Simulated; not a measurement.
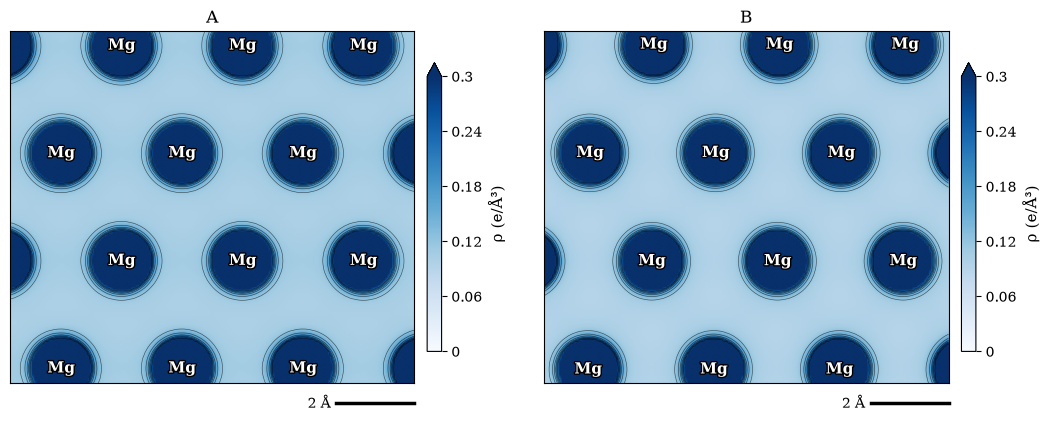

Mg. The valence electron density of two cells that differ in size and shape, on the (111) plane of each (indices in the axes of the calculation cell), at one length scale and on one colour scale: B has 23.7 Å³ an atom and A 21.9.

These are results of DFT PBE, scalar-relativistic, plane waves, PAW, not measurements.

In a PAW calculation such maps are meaningful between the atoms, not at the nuclei.

The larger cell:

```
CELL_PARAMETERS angstrom
0.00000 2.26838 2.26838
2.30205 0.00000 2.26838
2.30205 2.26838 0.00000
ATOMIC_POSITIONS crystal
Mg 0.00000 0.00000 0.00000
```

The smaller cell: a = 3.111 Å, b = 3.175 Å, c = 3.111 Å, α = 60.66°, β = 60.00°, γ = 60.66°.

What changes from the larger cell to the smaller?

Answer. From the larger cell to the smaller, one Mg–Mg contact goes from 3.23 to 3.11 Å, and the density at its midpoint from 0.09 to 0.11 e/Å³; the pressure goes from −0.8 to 2.1 GPa.

Of two timed runs behind this (PBE single point), the shorter took 6.6 s of wall time and the longer 24 s, on one thread (processor not recorded). Launch command: `dft run input.yaml --threads 1 --pin off --max-ram 1331MiB --backend cpu --events-out ev --progress --plain --runs-dir out`. The program was a development build.
